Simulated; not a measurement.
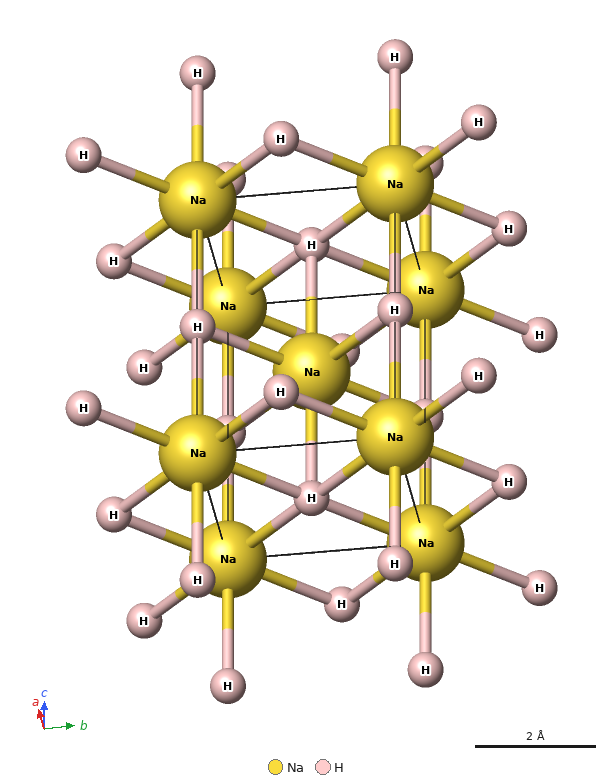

Shown here is a ball-and-stick view of the crystal, taken from a general direction. The wireframe shows the conventional unit cell. Some atoms of the next cells are drawn as well.

Explain the picture.

The formula is NaH. Space group I4/mmm (No. 139), lattice body-centred tetragonal. Cell content 2 Na, 2 H; Z = 2. The Na atoms are each bonded to six H in a distorted octahedral arrangement at about 2.4 to 2.5 Å. The coordination shell of H holds six Na in a distorted octahedral arrangement at about 2.4 to 2.5 Å. The bonds build a three-dimensional framework.

Starting structure: a structure as deposited in the Crystallography Open Database. The cell was then strained or its atoms displaced on purpose. It went into a calculation with the program.

Timing: the LDA single point behind this (2 atoms in its input) needed 0.97 s on one thread (processor not recorded). The program was a development build.
